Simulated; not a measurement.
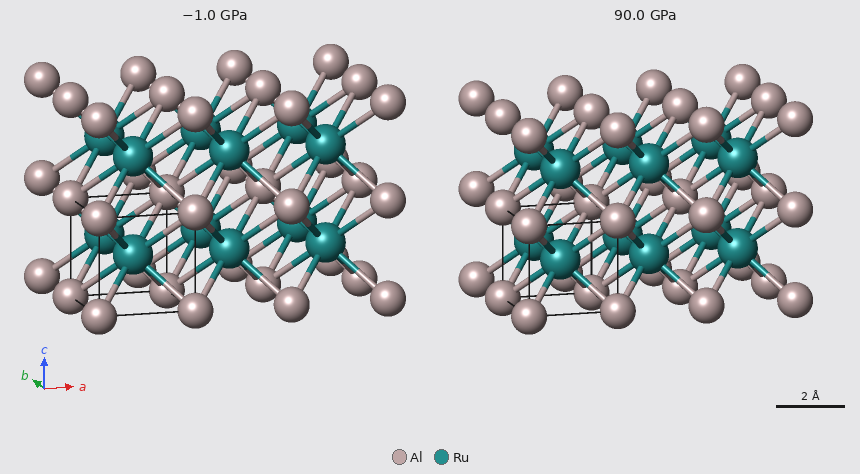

Crystalline AlRu (set up in Pm-3m), relaxed (cell and atoms) at several target pressures. The picture shows the first and the last member. A ball-and-stick model of the cell of the calculation, repeated 3 × 2 × 2 with one cell outlined, seen slightly off an axis.

Computed with an electronic-structure code: DFT PBEsol, scalar-relativistic, plane waves, PAW. Set-up: plane-wave cutoff 420 eV; k-point mesh 14 × 14 × 14 at −1.0 to 50.0, 16 × 16 × 16 at 90.0 GPa; occupations gaussian; smearing width 0.1 eV; no spin polarisation; cell and atoms relaxed; force threshold 0.008 eV/Å.

```tsv
pressure (GPa)	volume (Å³/atom)	a (Å)
−1.0	13.244	2.981
0.0	13.183	2.976
1.0	13.123	2.972
4.0	12.951	2.959
12.0	?	?
25.0	12.011	2.885
50.0	11.224	2.821
90.0	10.341	2.745
```

**One row is withheld. What does the calculation give there?**

Murnaghan's form V = V₀(1 + B′P/B₀)^(−1/B′), with V₀ = 13.183 Å³ from the row at zero pressure, fits the other rows with B₀ = 223 GPa and B′ = 3.89 (largest miss 0.005 Å³). At 12.0 GPa it gives 13.183 × (1 + 3.89 × 12.0/223)^(−1/3.89) = 12.554 Å³ per atom. The calculation gives 12.553 Å³/atom (a = 2.928 Å). The estimate is 0.001 Å³/atom too high. From the first member to the last: Ru–Ru 2.981 → 2.745 Å, Al–Ru 2.582 → 2.377 Å.

The whole series:

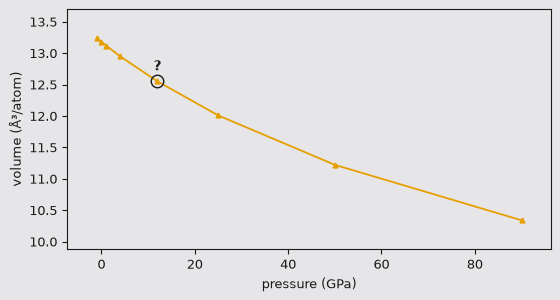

Timing: 8 of the runs behind this (inputs of 2 atoms) needed 3.3 to 12 s of wall time each (median 8.4 s), on 1 to 4 threads of Arm Neoverse V1 or Arm Neoverse V2. Among them: PBEsol cell relaxation, 3.3 s on 4 threads. Launch command of the longest: `dft run input.yaml --threads 1 --pin off --max-ram 2560MiB --backend cpu --events-out ev --progress --plain --runs-dir out`. The hosts were shared, and the program was a development build.
